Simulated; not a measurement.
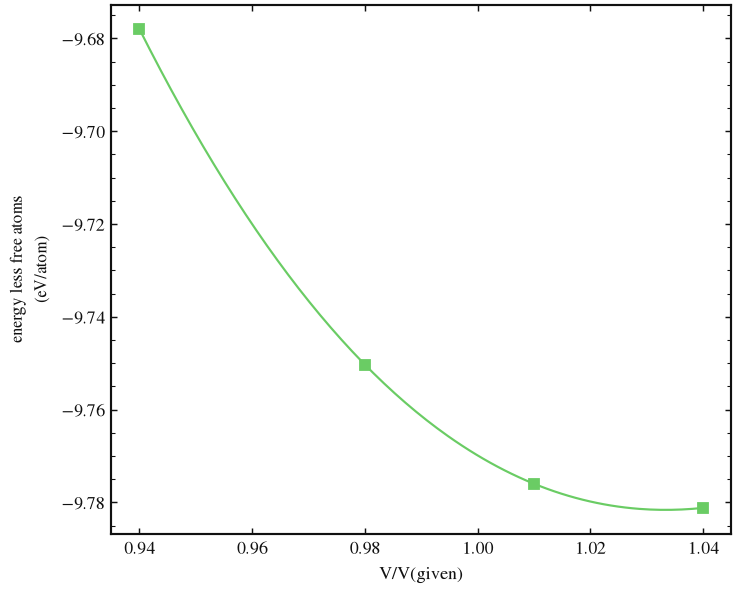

The figure shows the energy less free atoms against V/V(given) for TaN, space group P6/mmm (No. 191).

Starting cell:
```cif
data_structure
_symmetry_space_group_name_H-M 'P 1'
_symmetry_Int_Tables_number 1
_cell_length_a 5.1850
_cell_length_b 5.1850
_cell_length_c 2.9080
_cell_angle_alpha 90.000
_cell_angle_beta 90.000
_cell_angle_gamma 120.000
_cell_volume 67.70
loop_
_atom_site_label
_atom_site_type_symbol
_atom_site_fract_x
_atom_site_fract_y
_atom_site_fract_z
_atom_site_occupancy
Ta1 Ta 0.00000 0.00000 0.00000 1
Ta2 Ta 0.33333 0.66667 0.50000 1
Ta3 Ta 0.66667 0.33333 0.50000 1
N1 N 0.50000 0.00000 0.00000 1
N2 N 0.50000 0.50000 0.00000 1
N3 N 0.00000 0.50000 0.00000 1
```

How it was computed, with an electronic-structure code: periodic Kohn-Sham DFT of a crystal at fixed atoms, scaled to the stated factor times the given cell; pressure positive in compression, energy less spherical unpolarised free atoms. Level: PBE.

- method: all-electron LAPW
- relativity: scalar
- k mesh: 5×5×8
- occupations: Fermi–Dirac
- smearing width: 0.03 eV
- basis error target: 0.5 (meV/atom)
- nucleus: Gaussian

V(given) is 11.28 Å³/atom.

From this curve and the settings, what does the calculation give for the pressure at the same points?

The pressure falls from 34.3 GPa at V/V(given) 0.94 to −1.9 GPa at 1.04, and changes sign near 1.03.

```tsv
V/V(given)	pressure (GPa)
0.94	34.3
0.98	17.6
1.01	7.1
1.04	-1.9
```

Note: no spin-orbit coupling on heavy atoms; the atomic fractions, and in a volume scan the shape, are frozen while scaling, which makes layered, chain and framework solids too stiff.

Cost: 4 timed runs behind this (inputs of 6 atoms) took 62 to 63 s of wall time each, on 2 threads of Intel Xeon at 2.6 GHz (Ice Lake). Launch command: `dft run input.yaml --threads 2 --pin off --max-ram 6144MiB --backend cpu --events-out ev --progress --plain --runs-dir out`. The hosts were shared, so the times are rough. The program was a development build.
